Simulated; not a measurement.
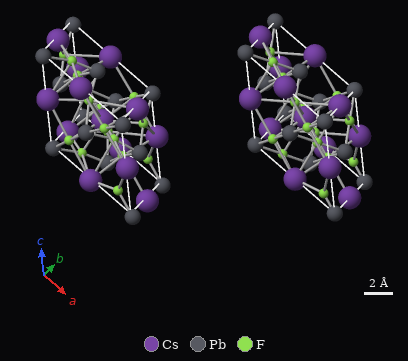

Two geometries of a defect cell of composition Cs4Pb4F11 (cell charge +1) (started half-way along a vacancy jump, in the symmetry of that start), drawn at one scale. One is the start of a relaxation, the other its converged end. Style: ball-and-stick. Shown: the cell of the calculation, slightly off an axis.

These are results of DFT PBEsol, scalar-relativistic, plane waves, PAW, not measurements. Set-up: plane-wave cutoff 420 eV; k-point mesh 4 × 4 × 4; occupations gaussian; smearing width 0.05 eV; no spin polarisation; atoms relaxed in a fixed cell; force threshold 0.02 eV/Å; at most 60 steps.

> Which geometry has the lower energy?

The left one is the relaxed one. The largest moves, 0.30 Å, are those of F atoms. By element the largest moves are F 0.30 Å, Pb 0.29 Å, Cs 0.26 Å. The cell doesn't change. Among the contacts that change: F–Pb 1.702 → 2.244 Å, Cs–F 3.404 → 2.997 Å, Cs–F 3.404 → 3.811 Å, Cs–F 3.404 → 3.720 Å. Among the angles between lasting bonds that change: F–Pb–F 90.0° → 107.3°, F–Pb–F 180.0° → 163.6°, Pb–F–Pb 180.0° → 165.6°. Over 7 accepted moves (8 points after the start) the energy falls by 3.520 eV per cell of the calculation. Largest force component: 12 eV/Å at the start, 0.0053 eV/Å at the end. The line search rejected the trial step at point 5 of the run, counted from 0. The run took 4.3 min on 4 threads of Intel(R) Xeon(R) Processor @ 2.70GHz, with other jobs on the host, peak memory 1.7 GiB.

Limits of the set-up: the periodic images lie only 8.3 Å apart, so the values are limited by the cell's size; the cell is charged, on a uniform background, and energies carry no finite-size correction.
